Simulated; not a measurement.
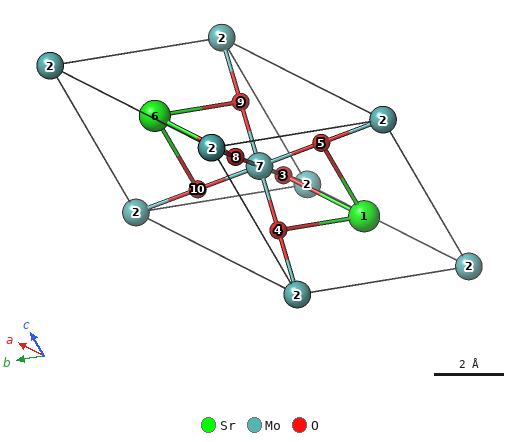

**Figure 1.** The starting structure (ball-and-stick view of the cell of the calculation, seen at an oblique angle; atoms are numbered from 1 in the order of the input).

## Geometry relaxation of SrMoO$_{3}$ (part 1 of 3)

System: SrMoO$_{3}$ (10 atoms in the cell).
Method: DFT, PBE, plane waves, PAW, Ueff = 4.4 eV on Mo d, spin-polarised.

The structure derives from a Materials Project entry. The run did not end well. Figures and captions count atoms from 1; the log counts them from 0 in places.

Input:
```yaml
crystal:
  lattice:
    - [0.0, 4.0464161904, 4.0464161904]
    - [4.0464161904, 0.0, 4.0464161904]
    - [4.0464161904, 4.0464161904, 0.0]
  atoms:
    - { symbol: Sr, position: [0.25, 0.25, 0.25] }
    - { symbol: Mo, position: [0.0, 0.0, 0.0], spin: 1.12 }
    - { symbol: O, position: [-0.25, 0.25, 0.25] }
    - { symbol: O, position: [0.25, -0.25, 0.25] }
    - { symbol: O, position: [0.25, 0.25, -0.25] }
    - { symbol: Sr, position: [0.75, 0.75, 0.75] }
    - { symbol: Mo, position: [0.5, 0.5, 0.5], spin: -1.12 }
    - { symbol: O, position: [0.25, 0.75, 0.75] }
    - { symbol: O, position: [0.75, 0.25, 0.75] }
    - { symbol: O, position: [0.75, 0.75, 0.25] }
basis:
  ecutwfc: 300
  ecutrho_ratio: 4
kpoints:
  mp_grid: { grid: [4, 4, 4] }
hamiltonian:
  xc: pbe
  hubbard: { sites: [{ species: Mo, l: d, u_eff: 4.4 }] }
scf:
  occupations: { method: gaussian, width: 0.05 }
  lower_state_search: "off"
output:
  forces: true
  stress: true
  eigenvalues: true
  populations: true
magnetization:
  spin_polarized: true
relax:
  f_tol: 0.01
  max_steps: 30
  cell: { stress_tol: 0.05 }
checkpoint:
  read: start.run
  write: ck
  compress: false
  write_wavefunctions: false
  write_every: 100000
```

Hardware: 2 threads of Intel Xeon @ 2.70GHz, 189 GiB of memory available, shared host.

Launch command:
```bash
dft run input.yaml --threads 2 --pin off --max-ram 5120MiB --backend cpu --events-out ev --progress --plain --runs-dir out
```

What the program printed:
```
Warning: basis.ecutwfc = 300 eV is below the records' recommended 420 eV, and the density's cutoff is lower with it unless basis.ecutrho_ratio is high enough to keep the records' density cutoff: compare with a run at a higher cutoff
Warning: basis.ecutrho_ratio = 4 (ecutrho = 1200 eV) is below the records' recommended 1680 eV
Warning: checkpoint.read: spin seed differs: saved 921d05eadb6e…, current d42208dcd94f…; the loaded state replaces the seed-built initial guess (but the starting_ns of a DFT+U solve that opens without the state's occupation matrices), so the run may converge into the producing seed's basin, or, where the symmetry group that follows from this deck's starting moments and starting_ns does not hold the saved magnetisation, lose that magnetisation at its first build. Where atoms have moved since the state was saved, this difference can also decide whether moments are moved with them. A self-consistent run of this deck without the state starts from its starting moments and, under a DFT+U term, its starting_ns
checkpoint.read: the saved state is not known to keep all of this run's symmetry; the run is made under 2 of its 48 symmetry operations, on 36 k-points of its mesh in the place of 8
Sr: projections on atomic orbitals take those of the free atom [Ar 3d10] 4s2 4p6 5s2, of charge +0.00 (hamiltonian.pseudopotentials.projection_atoms); the dataset's partial waves leave at most 2.8e-6 of an orbital's norm unspanned inside its sphere
Mo: projections on atomic orbitals take those of the free atom [Ar 3d10] 4s2 4p6 4d5 5s1, of charge +0.00 (hamiltonian.pseudopotentials.projection_atoms); the dataset's partial waves leave at most 6.0e-6 of an orbital's norm unspanned inside its sphere
O: projections on atomic orbitals take those of the free atom [He] 2s2 2p4, of charge +0.00 (hamiltonian.pseudopotentials.projection_atoms); the dataset's partial waves leave at most 1.9e-8 of an orbital's norm unspanned inside its sphere
Engine: dft, x86_64-unknown-linux-gnu
Pseudopotentials: kind: paw
Pseudopotential: Sr, paw, valence charge 10, recommended cutoff 420 eV (normal), Sr.paw
Pseudopotential: Mo, paw, valence charge 14, recommended cutoff 420 eV (normal), Mo.paw
Pseudopotential: O, paw, valence charge 6, recommended cutoff 420 eV (normal), O.paw
Functional definition: PBE
  parameter kappa = 0.804
  parameter beta = 0.06672455060314922
  exchange = pbe_x(kappa = kappa, mu = beta*pi^2/3)
  correlation = pbe_c(beta = beta)
Crystal: 10 atoms, lattice volume = 132.508 Å³
Basis set: ecut = 300 eV, 1471 PW (Γ), exchange–correlation on 72×72×72 points (8 copies of the dense FFT grid, shifted against one another)
Bands: 54, of which v1, the nominal top of the filled ones, is band 42 counted from 1 (41 counted from 0)
Symmetry: 2 space group operations
k-points: 36 of 64
Non-local potential: Sr, projectors of the file, l = 0: 3, l = 1: 2, l = 2: 2
Non-local potential: Mo, projectors of the file, l = 0: 3, l = 1: 2, l = 2: 2, l = 3: 1
Non-local potential: O, projectors of the file, l = 0: 2, l = 1: 2, l = 2: 1
PAW form: soft (Blöchl's): semilocal exchange-correlation on the pseudo side does not see the compensation charge
PAW one-centre angular grid: Sr, 110 points (default); XC on 64 Gauss nodes
PAW one-centre angular grid: Mo, 590 points (default); XC on 64 Gauss nodes
PAW one-centre angular grid: O, 110 points (default); XC on 64 Gauss nodes
Initial density: read from a saved state, or passed on in memory by an earlier SCF of this step, an earlier step, the calling program or the single point that the run made first
Stability of the state it starts from, as read at its close in the collinear treatment: not read negative (Ritz values of 1 − χ₀K, real part plus size of imaginary part, from 0.45 to 1.5, by its mixing steps under the symmetry group of the SCF that read it); nothing settles its magnetic order
Starting moments: Σ|m| = 2.24 μB on 2 of 10 sites; this step starts from the density that it was given
Initial wavefunctions: pseudopotential atomic-orbital guess
Functional: x = pbe(κ = 0.804, μ = 0.2195149727645171), c = pbe(β = 0.06672455060314922)
iter 1 solved again at ethr=2.11e-7 eV; its pass at ethr=3.10e-3 eV (dr2=1.78e-4 eV) is discarded
SCF iter   1: F=—  HF=-20402.302907 eV  |F-HF|=—  |Δ(HF+E_count)|=         —  Δρ=4.06e-6 (↑4.06e-6 ↓4.02e-6)  dr2=4.90e-8  dr2_m=3.33e-9  M=0.000 μB ∫|m|=3.575 μB  β_m=0.30  ethr=2.11e-7  ⟨swp⟩=4.6  Hψ=28719  notcnv=0
eigensolver tolerance schedule: the retry pair's looser diagonalisation over-reported the residual by 3622.35 of it (diagonalisation noise at 0.33 of the residual, at the tolerance the schedule requests for it); recorded, not acted on — ethr = c·dr2/N_el stays at c = 1.0e-1
preconditioner: auto → Resta (q_TF=auto, 2.529 Å⁻¹)  ε∞=4.8  [insulator: Δε(μ)=0.146 eV  Ē_g=13.215 eV  σ=0.050 eV  W_gap=0.96  n_scr=26 (ndim 8)  ℏωp=25.8 eV  f_vac=0.002  D(μ)=0.09/eV (n_scr^D=0)  ε∞_Penn≈4.8]
spin=Collinear: Resta preconditioning applied to the charge; magnetization (m = ρ↑ − ρ↓) channel mixes plain (no charge-response kernel on spin).
SCF iter   2: F=—  HF=-20402.302907 eV  |F-HF|=—  |Δ(HF+E_count)|=   8.12e-7  Δρ=2.41e-6 (↑2.41e-6 ↓2.31e-6)  dr2=7.06e-9  dr2_m=3.28e-9  M=0.000 μB ∫|m|=3.575 μB  β_m=0.44  ethr=5.83e-11  ⟨swp⟩=9.0  Hψ=17321  notcnv=0
SCF iter   3: F=-20402.302907 eV  HF=-20402.302907 eV  |F-HF|=1.20e-8  |Δ(HF+E_count)|=   1.35e-8  Δρ=2.25e-6 (↑2.25e-6 ↓2.14e-6)  dr2=5.84e-9  dr2_m=3.10e-9  M=0.000 μB ∫|m|=3.575 μB  ethr=8.40e-12  ⟨swp⟩=1.2  Hψ=10535  notcnv=0
SCF 1 converged in 3 iterations: F = -20402.302907 eV  dr2 = 5.84e-9
  greatest PAW one-centre occupation: 0.999 electrons in one spin orbital (limit 2), on the Mo atom at site 6 (counted from 0), in its partial waves of l = 0
relax step   1: F+E_penalty+E_count = -20402.30290736 eV  Δ(F+E_penalty+E_count) = +0.000e0 eV  max|allowed force component| = 1.635e-1 eV/Å  Δτ_max = 0.0000 Å  P = -0.299 GPa  Ω = 132.508 Å³  (3 SCF iters, dr2 threshold 1.00e-7 eV, accepted)
Crystal: 10 atoms, lattice volume = 132.183 Å³
Basis set: ecut = 300 eV, 1537 PW (Γ), exchange–correlation on 72×72×72 points (8 copies of the dense FFT grid, shifted against one another)
Initial density: handed on by an earlier stage of this run
Initial wavefunctions: those handed on with the density
iter 1 solved again at ethr=1.49e-4 eV; its pass at ethr=3.10e-3 eV (dr2=1.25e-1 eV) is discarded
SCF iter   1: F=—  HF=-20402.307170 eV  |F-HF|=—  |Δ(HF+E_count)|=         —  Δρ=4.17e-3 (↑4.17e-3 ↓4.17e-3)  dr2=1.28e-1  dr2_m=2.27e-3  M=0.000 μB ∫|m|=3.574 μB  β_m=0.30  ethr=1.49e-4  ⟨swp⟩=3.1  Hψ=20167  notcnv=0  defer=6
preconditioner: auto → Resta (q_TF=auto, 2.530 Å⁻¹)  ε∞=4.8  [insulator: Δε(μ)=0.260 eV  Ē_g=13.216 eV  σ=0.050 eV  W_gap=1.00  n_scr=26 (ndim 8)  ℏωp=25.8 eV  f_vac=0.003  D(μ)=0.00/eV (n_scr^D=0)  ε∞_Penn≈4.8]
spin=Collinear: Resta preconditioning applied to the charge; magnetization (m = ρ↑ − ρ↓) channel mixes plain (no charge-response kernel on spin).
SCF iter   2: F=—  HF=-20402.291383 eV  |F-HF|=—  |Δ(HF+E_count)|=   1.58e-2  Δρ=2.99e-3 (↑2.99e-3 ↓2.99e-3)  dr2=6.61e-2  dr2_m=1.31e-3  M=0.000 μB ∫|m|=3.575 μB  β_m=0.65  ethr=1.49e-4  ⟨swp⟩=1.9  Hψ=4110  notcnv=0
SCF iter   3: F=—  HF=-20402.276401 eV  |F-HF|=—  |Δ(HF+E_count)|=   1.50e-2  Δρ=7.32e-4 (↑7.32e-4 ↓7.31e-4)  dr2=2.09e-3  dr2_m=5.81e-5  M=0.000 μB ∫|m|=3.579 μB  β_m=0.68  ethr=7.87e-5  ⟨swp⟩=3.4  Hψ=7116  notcnv=0
SCF iter   4: F=—  HF=-20402.276466 eV  |F-HF|=—  |Δ(HF+E_count)|=   6.46e-5  Δρ=3.82e-4 (↑3.82e-4 ↓3.81e-4)  dr2=5.49e-4  dr2_m=2.00e-5  M=0.000 μB ∫|m|=3.580 μB  β_m=0.71  ethr=2.49e-6  ⟨swp⟩=2.0  Hψ=6144  notcnv=0
SCF iter   5: F=—  HF=-20402.276556 eV  |F-HF|=—  |Δ(HF+E_count)|=   9.08e-5  Δρ=1.15e-4 (↑1.15e-4 ↓1.15e-4)  dr2=4.29e-5  dr2_m=6.13e-6  M=0.000 μB ∫|m|=3.581 μB  β_m=0.86  ethr=6.53e-7  ⟨swp⟩=2.0  Hψ=5272  notcnv=0
SCF iter   6: F=—  HF=-20402.276610 eV  |F-HF|=—  |Δ(HF+E_count)|=   5.34e-5  Δρ=7.88e-5 (↑7.88e-5 ↓7.88e-5)  dr2=1.76e-5  dr2_m=1.94e-6  M=0.000 μB ∫|m|=3.582 μB  β_m=0.93  ethr=5.11e-8  ⟨swp⟩=2.0  Hψ=6840  notcnv=0
SCF iter   7: F=—  HF=-20402.276628 eV  |F-HF|=—  |Δ(HF+E_count)|=   1.87e-5  Δρ=7.30e-5 (↑7.29e-5 ↓7.30e-5)  dr2=1.88e-5  dr2_m=1.31e-6  M=0.000 μB ∫|m|=3.582 μB  β_m=0.96  ethr=2.10e-8  ⟨swp⟩=2.0  Hψ=6826  notcnv=0
SCF iter   8: F=—  HF=-20402.276641 eV  |F-HF|=—  |Δ(HF+E_count)|=   1.26e-5  Δρ=3.55e-5 (↑3.54e-5 ↓3.55e-5)  dr2=2.71e-6  dr2_m=5.74e-7  M=0.000 μB ∫|m|=3.582 μB  β_m=0.98  ethr=2.10e-8  ⟨swp⟩=2.0  Hψ=6840  notcnv=0
iter 9 did not close the SCF: its close was put off for a magnetic moment that had not settled (scf_convergence_deferred on its scf_iter line)
SCF iter   9: F=-20402.276654 eV  HF=-20402.276654 eV  |F-HF|=9.22e-8  |Δ(HF+E_count)|=   1.27e-5  Δρ=1.40e-5 (↑1.40e-5 ↓1.40e-5)  dr2=4.87e-7  dr2_m=7.43e-8  M=0.000 μB ∫|m|=3.582 μB  β_m=0.99  ethr=1.19e-9  ⟨swp⟩=10.2  Hψ=19621  notcnv=0
SCF iter  10: F=-20402.276655 eV  HF=-20402.276655 eV  |F-HF|=3.39e-8  |Δ(HF+E_count)|=   1.39e-6  Δρ=2.92e-6 (↑2.92e-6 ↓2.90e-6)  dr2=1.97e-8  dr2_m=3.70e-9  M=0.000 μB ∫|m|=3.582 μB  ethr=5.80e-10  ⟨swp⟩=2.2  Hψ=13971  notcnv=0
SCF 2 converged in 10 iterations: F = -20402.276655 eV  dr2 = 1.97e-8
relax step   2: F+E_penalty+E_count = -20402.27665512 eV  Δ(F+E_penalty+E_count) = +2.625e-2 eV  max|allowed force component| = 2.891e-1 eV/Å  Δτ_max = 0.0927 Å  P = +0.107 GPa  Ω = 132.183 Å³  energy of the carried Pulay correction = +4.301e-2 eV  (10 SCF iters, dr2 threshold 1.00e-6 eV, rejected (line search))
[... from here on the SCF iterations and repeated set-up lines of each step are left out, up to the last step ...]
SCF 3 converged in 18 iterations: F = -20402.347362 eV  dr2 = 9.02e-11
relax step   3: F+E_penalty+E_count = -20402.34736240 eV  Δ(F+E_penalty+E_count) = -4.446e-2 eV  max|allowed force component| = 4.789e-2 eV/Å  Δτ_max = 0.0224 Å  P = +0.006 GPa  Ω = 132.328 Å³  energy of the carried Pulay correction = +2.389e-2 eV  (18 SCF iters, accepted)
SCF 4 converged in 11 iterations: F = -20402.349511 eV  dr2 = 1.79e-8
relax step   4: F+E_penalty+E_count = -20402.34951137 eV  Δ(F+E_penalty+E_count) = -2.149e-3 eV  max|allowed force component| = 4.124e-2 eV/Å  Δτ_max = 0.0040 Å  P = +0.013 GPa  Ω = 132.322 Å³  energy of the carried Pulay correction = +2.467e-2 eV  (11 SCF iters, dr2 threshold 1.91e-7 eV, accepted)
SCF 5 converged in 16 iterations: F = -20402.354884 eV  dr2 = 4.49e-8
relax step   5: F+E_penalty+E_count = -20402.35488428 eV  Δ(F+E_penalty+E_count) = -5.373e-3 eV  max|allowed force component| = 4.840e-2 eV/Å  Δτ_max = 0.0271 Å  P = +0.064 GPa  Ω = 132.307 Å³  energy of the carried Pulay correction = +2.659e-2 eV  (16 SCF iters, dr2 threshold 1.06e-7 eV, accepted)
SCF 6 converged in 17 iterations: F = -20402.347244 eV  dr2 = 3.54e-8
relax step   6: F+E_penalty+E_count = -20402.34724372 eV  Δ(F+E_penalty+E_count) = +7.641e-3 eV  max|allowed force component| = 1.315e-1 eV/Å  Δτ_max = 0.0100 Å  P = -0.049 GPa  Ω = 132.375 Å³  energy of the carried Pulay correction = +1.763e-2 eV  (17 SCF iters, dr2 threshold 2.65e-7 eV, accepted)
SCF 7 converged in 16 iterations: F = -20402.359795 eV  dr2 = 2.41e-7
relax step   7: F+E_penalty+E_count = -20402.35979482 eV  Δ(F+E_penalty+E_count) = -1.255e-2 eV  max|allowed force component| = 2.360e-1 eV/Å  Δτ_max = 0.0050 Å  P = +0.114 GPa  Ω = 132.310 Å³  energy of the carried Pulay correction = +2.616e-2 eV  (16 SCF iters, dr2 threshold 1.00e-6 eV, accepted)
SCF 8 converged in 18 iterations: F = -20402.417817 eV  dr2 = 1.31e-7
relax step   8: F+E_penalty+E_count = -20402.41781737 eV  Δ(F+E_penalty+E_count) = -5.802e-2 eV  max|allowed force component| = 8.116e-2 eV/Å  Δτ_max = 0.0312 Å  P = +0.988 GPa  Ω = 132.058 Å³  energy of the carried Pulay correction = +5.966e-2 eV  (18 SCF iters, dr2 threshold 1.00e-6 eV, accepted)
SCF 9 converged in 11 iterations: F = -20402.268539 eV  dr2 = 8.63e-8
relax step   9: F+E_penalty+E_count = -20402.26853897 eV  Δ(F+E_penalty+E_count) = +1.493e-1 eV  max|allowed force component| = 4.387e-2 eV/Å  Δτ_max = 0.0064 Å  P = -1.325 GPa  Ω = 133.207 Å³  energy of the carried Pulay correction = -9.227e-2 eV  (11 SCF iters, dr2 threshold 1.00e-6 eV, accepted)
SCF 10 converged in 9 iterations: F = -20402.356876 eV  dr2 = 6.96e-8
relax step  10: F+E_penalty+E_count = -20402.35687553 eV  Δ(F+E_penalty+E_count) = -8.834e-2 eV  max|allowed force component| = 3.496e-2 eV/Å  Δτ_max = 0.0061 Å  P = -0.055 GPa  Ω = 132.570 Å³  energy of the carried Pulay correction = -8.217e-3 eV  (9 SCF iters, dr2 threshold 1.00e-6 eV, accepted)
SCF 11 converged in 14 iterations: F = -20402.366564 eV  dr2 = 1.03e-8
relax step  11: F+E_penalty+E_count = -20402.36656437 eV  Δ(F+E_penalty+E_count) = -9.689e-3 eV  max|allowed force component| = 5.482e-2 eV/Å  Δτ_max = 0.0045 Å  P = +0.188 GPa  Ω = 132.494 Å³  energy of the carried Pulay correction = +1.786e-3 eV  (14 SCF iters, dr2 threshold 7.64e-8 eV, rejected (line search))
SCF 12 converged in 16 iterations: F = -20402.359054 eV  dr2 = 2.54e-11
relax step  12: F+E_penalty+E_count = -20402.35905413 eV  Δ(F+E_penalty+E_count) = -2.179e-3 eV  max|allowed force component| = 7.074e-3 eV/Å  Δτ_max = 0.0040 Å  P = +0.008 GPa  Ω = 132.556 Å³  energy of the carried Pulay correction = -6.376e-3 eV  (16 SCF iters, accepted)
SCF 13 converged in 18 iterations: F = -20402.359299 eV  dr2 = 8.90e-11
relax step  13: F+E_penalty+E_count = -20402.35929875 eV  Δ(F+E_penalty+E_count) = -2.446e-4 eV  max|allowed force component| = 9.071e-3 eV/Å  Δτ_max = 0.0018 Å  P = +0.021 GPa  Ω = 132.555 Å³  energy of the carried Pulay correction = -6.188e-3 eV  (18 SCF iters, accepted)
SCF 14 converged in 15 iterations: F = -20402.359147 eV  dr2 = 1.06e-9
relax step  14: F+E_penalty+E_count = -20402.35914677 eV  Δ(F+E_penalty+E_count) = +1.520e-4 eV  max|allowed force component| = 1.805e-2 eV/Å  Δτ_max = 0.0056 Å  P = +0.033 GPa  Ω = 132.558 Å³  energy of the carried Pulay correction = -6.571e-3 eV  (15 SCF iters, dr2 threshold 6.87e-9 eV, accepted)
SCF 15 converged in 10 iterations: F = -20402.360069 eV  dr2 = 2.45e-8
relax step  15: F+E_penalty+E_count = -20402.36006948 eV  Δ(F+E_penalty+E_count) = -9.227e-4 eV  max|allowed force component| = 2.720e-2 eV/Å  Δτ_max = 0.0071 Å  P = +0.050 GPa  Ω = 132.555 Å³  energy of the carried Pulay correction = -6.180e-3 eV  (10 SCF iters, dr2 threshold 5.88e-8 eV, accepted)
SCF 16 converged in 12 iterations: F = -20402.361971 eV  dr2 = 2.65e-8
```

Timing: the run behind this (10 atoms in its input) lasted 12 min of wall time on 2 threads of Intel Xeon at 2.7 GHz. The machine was shared, and the program was a development build.
